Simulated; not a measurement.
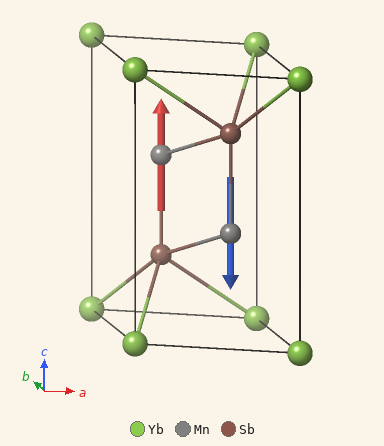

A ball-and-stick rendering, viewed slightly off an axis. The frame is the simulation cell; atoms at its boundary are shown with their periodic copies. Arrows are the site magnetic moments above 0.25 μB; longer means larger, and red and blue are up and down (without spin-orbit coupling the axis itself is arbitrary).

This is the state reached for YbMn$_{2}$Sb$_{2}$. Electronic-structure method: unnamed code, DFT PBE, scalar-relativistic, plane waves, PAW. Parameters: a 420 eV plane-wave basis, the zone sampled with 8×8×4 points, Gaussian smearing of 0.05 eV, collinear spins.

Q: What do the arrows say about the order?

A: Antiferromagnetic (within this cell). Site moments: 1 Mn +3.8 μB and 1 Mn −3.8 μB. The net spin moment of the whole cell is 0.0 μB.

The model was built from a structure as deposited in the Crystallography Open Database. Earlier steps of the study, as a rule a relaxation of our own, may have changed the cell and positions, so they can lie some per cent off the listed ones. It went into a calculation with the program.

Run time: the run behind this (5 atoms in its input, 3 SCF iterations) took 2.2 min (wall time) on 4 threads of Arm Neoverse V1, with a peak memory of 1.5 GiB. The host was shared with other jobs. The program was a development build.
